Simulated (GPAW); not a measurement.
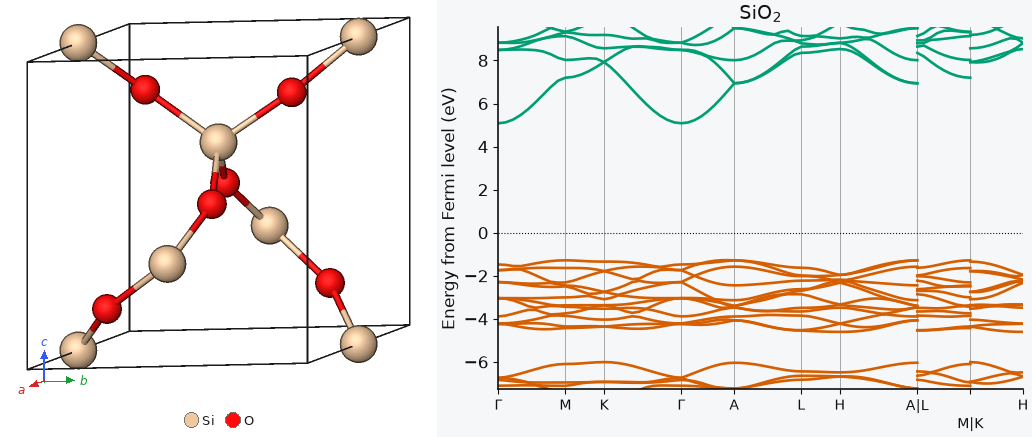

Band structure, beside the structure. Energies are counted from the Fermi level.

This input was run:

```python
from ase import Atoms
from ase.dft.bandgap import bandgap
from ase.io import write
from ase.units import GPa
from gpaw import GPAW, PW

atoms = Atoms(['Si', 'Si', 'Si', 'O', 'O', 'O', 'O', 'O', 'O'],
              cell=[[5.0605222284, 0.0, 0.0],
                    [-2.5302611142, 4.3825408062, 0.0],
                    [0.0, 0.0, 5.54135331]],
              scaled_positions=[[0.5, 0.0, 0.0],
                                [0.5, 0.5, 0.6666666667],
                                [0.0, 0.5, 0.3333333333],
                                [0.20860537, 0.79139463, 0.1666666667],
                                [0.20860537, 0.41721074, 0.5],
                                [0.41721074, 0.20860537, 0.8333333333],
                                [0.79139463, 0.20860537, 0.1666666667],
                                [0.79139463, 0.58278926, 0.5],
                                [0.58278926, 0.79139463, 0.8333333333]],
              pbc=True)

calc = GPAW(mode=PW(800),
            xc='MGGA_X_R2SCAN+MGGA_C_R2SCAN',
            kpts={'size': (4, 4, 3), 'gamma': True},
            occupations={'name': 'fermi-dirac', 'width': 0.05},
            nbands=43,
            convergence={'density': 1e-05, 'energy': 1e-05},
            maxiter=150,
            txt='gpaw.txt')
atoms.calc = calc
energy = atoms.get_potential_energy()
forces = atoms.get_forces()
stress = atoms.get_stress()
calc.write('gs.gpw')
write('result.traj', atoms)
print(f'Energy: {energy:.6f} eV')
print('Forces (eV/A):')
print(forces.round(4))
print('Stress (GPa):', (stress / GPa).round(3))
print('Fermi level:', round(calc.get_fermi_level(), 4), 'eV')
print(f'Gap: {bandgap(calc)[0]:.4f} eV, direct: {bandgap(calc, direct=True)[0]:.4f} eV')

path = atoms.cell.bandpath('GMKGALHA,LM,KH', npoints=80, eps=1e-4)
bs_calc = calc.fixed_density(kpts=path, symmetry='off', nbands=67,
                             convergence={'bands': 'CBM+6.0', 'eigenstates': 1e-6}, txt='bands.txt')
bs = bs_calc.band_structure()
bs.write('bs.json')
print(f'Gap on the path: {bandgap(bs_calc)[0]:.4f} eV')
```

System: SiO₂, space group P6_422 (No. 181), 9 atoms in the cell.

Level of theory: r2SCAN, GPAW PAW data sets (gpaw-data 1.2.1), no spin polarisation, no spin-orbit coupling, 4×4×3 k mesh, 800 eV cutoff, Fermi-Dirac smearing of 0.05 eV; code GPAW 26.7.0.

Q: What does the band structure say about the gap?

A: The material is gapped. The gap along this path is 6.36 eV and indirect, from the valence-band top between Γ and A to the conduction-band bottom at Γ; the smallest direct gap is 6.56 eV, at Γ. At M the top valence band lies only 0.01 eV lower.

Q: How much do the top valence band and the lowest conduction band disperse along the path?

A: The top valence band spans 0.7 eV and the lowest conduction band 3.4 eV.

Q: What are the direct gaps at H, M and A?

A: The direct gaps are 10.49 eV at H, 8.48 eV at M and 8.23 eV at A.

The PAW data sets were made with another functional. LDA, GGA and most meta-GGA functionals understate gaps. The cell is at 3 GPa in this functional. The usual form of SiO2 is α-quartz.

The r2SCAN band structure behind this (9 atoms in its input) took 19 min (wall time) on one thread of Arm Neoverse V2. The host was shared with other jobs.
